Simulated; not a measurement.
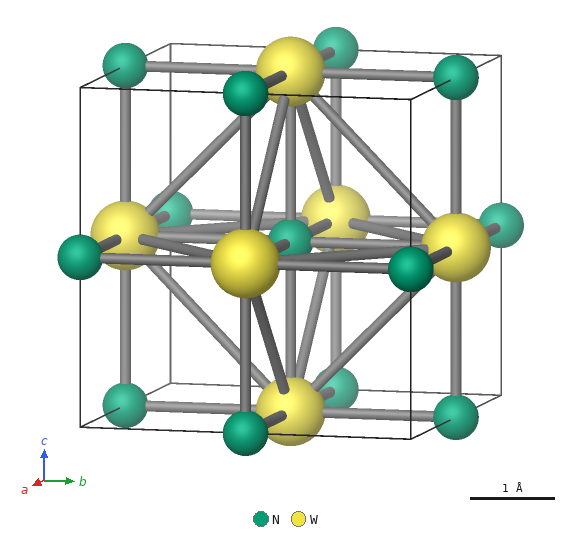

Crystal structure, ball-and-stick style, seen slightly off an axis. The wireframe shows the simulation cell.

```yaml
crystal:
  lattice:
    - [4.11640, 0.00000, 0.00000]
    - [0.00000, 4.11640, 0.00000]
    - [0.00000, 0.00000, 4.11640]
  atoms:
    - { symbol: N, position: [0.50000, 0.50000, 0.50000] }
    - { symbol: N, position: [0.50000, 0.00000, 0.00000] }
    - { symbol: N, position: [0.00000, 0.50000, 0.00000] }
    - { symbol: N, position: [0.00000, 0.00000, 0.50000] }
    - { symbol: W, position: [0.50000, 0.50000, 0.00000] }
    - { symbol: W, position: [0.00000, 0.50000, 0.50000] }
    - { symbol: W, position: [0.50000, 0.00000, 0.50000] }
```

Electronic-structure method: DFT, PAW plane waves, PBE. Parameters: plane-wave cutoff 420 eV, k-grid 8×8×8, Fermi-Dirac smearing of 0.1 eV, no spin polarisation. The pressure of the cell is 29 GPa.

### How are the electrons shared out in a Bader analysis?

W +2.00 e; N -1.73 to -1.42 e.

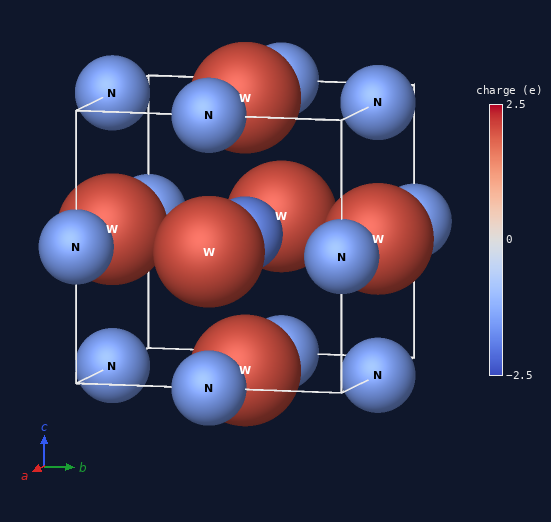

The atoms coloured by those charges.

Note that this is a structure as deposited in the Crystallography Open Database, scaled to 99.6 % of the listed volume, and that it hasn't been relaxed. A calculation with the program used it as input.

At this level of theory the cell isn't at rest (compressed, at 29 GPa), so its distances can differ from those at equilibrium, the more so the softer the solid.

The run behind this (7 atoms in its input) took 73 s of wall time on one thread (processor not recorded). The program was a development build.
